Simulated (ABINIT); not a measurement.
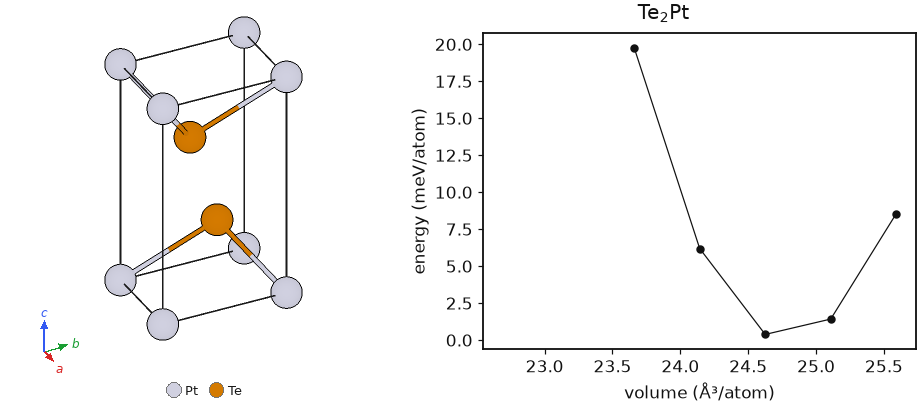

The picture above shows the energy against volume for Te₂Pt, space group P-3m1 (No. 164). The conventional cell is drawn beside the plot.

Cell as given: a = 4.010 Å, b = 4.010 Å, c = 5.201 Å, α = 90.00°, β = 90.00°, γ = 120.00°; 3 atoms.

Calculation (ABINIT 10.8.3): plane-wave DFT, no spin polarisation; energies at scaled volumes of the given cell, shape and fractions fixed, counted from the fit's minimum, third-order Birch-Murnaghan fit. Level: LDA.

k mesh 8×8×5; occupations Fermi–Dirac; smearing width 0.05 eV; potentials JTH PAW LDA v2.0; wave cutoff 408.2 eV; program settings ecut fine grid 816.342 eV.

The points at volume 22.69 Å³/atom and 23.18 Å³/atom are left out of the plot. What values does the calculation give there?

```json
{"volume (Å³/atom)": "22.69", "energy (meV/atom)": "74.10"}
{"volume (Å³/atom)": "23.18", "energy (meV/atom)": "42.02"}
```

Note: cutoff too low for stress; pressures at fixed basis lie under the slope of the energies; spin-orbit coupling left out, heavy elements; the atomic fractions, and in a volume scan the shape, are frozen while scaling, which makes layered, chain and framework solids too stiff.

Cost: the LDA equation of state behind this (3 atoms in its input) needed 4.1 min on one thread of Arm Neoverse V1. Launch command: `abinit run.abi > log 2>&1`. The host was shared with other jobs.
